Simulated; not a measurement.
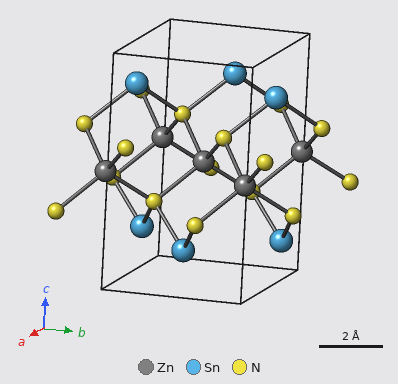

Drawn in the ball-and-stick manner and seen slightly off an axis. The parallelepiped is the conventional unit cell. A few atoms beyond the faces are included. Cell: a = 4.74 Å, b = 4.85 Å, c = 7.67 Å, α = 90.00°, β = 97.62°, γ = 90.00°.

The structure comes from a structure listed in the Materials Project. Earlier steps of the study may have refined or changed the cell and positions. The program was used for an electronic-structure calculation on it.

Q: Notes on the structure:

A: The formula is ZnSn2N2. It belongs to space group C2 (No. 5) and has a base-centred monoclinic lattice. The cell comprises 2 formula units: 2 Zn, 4 Sn, 4 N. The neighbours of Zn are four N in a tetrahedral arrangement at about 2.0 Å. The coordination shell of Sn holds two N in a bent arrangement at about 2.1 Å. N is surrounded by two Zn and two Sn in a distorted tetrahedral arrangement (about 2.1 Å to Zn, 2.1 Å to Sn). The contacts within bonding distance build ZnSn2N2 layers parallel to (001).

The numbers come from an electronic-structure code, DFT PBE, scalar-relativistic, plane waves, PAW, using plane-wave cutoff 420 eV, k-points about 0.16 Å⁻¹ apart, Gaussian smearing of 0.1 eV, no spin polarisation.

Q: Metal or not?

A: No gap: in this calculation bands cross the Fermi level.

Q: What are the atomic charges by Bader's partition?

A: Zn +1.04 e; Sn +0.87 e; N -1.39 e.

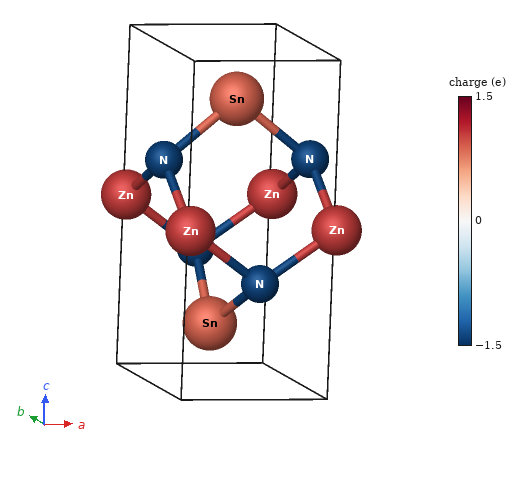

The atoms coloured by those charges. The run's cell of 5 atoms is drawn, so axes and origin can differ from the first picture.

Q: Does this geometry sit at a stationary point of the energy?

A: Yes. The largest force is 0.01 eV/Å. The pressure is 0.0 GPa, close to zero.

Timing: the PBE single point behind this (5 atoms in its input) took 2.3 min (wall time) on one thread of Intel Xeon 6975P-C (Granite Rapids), with a peak memory of 1.2 GiB. Command: `dft run input.yaml --threads 1 --pin off --max-ram 2560MiB --backend cpu --events-out ev --progress --plain --runs-dir out`. The host was shared, so the time is rough. The program was a development build.
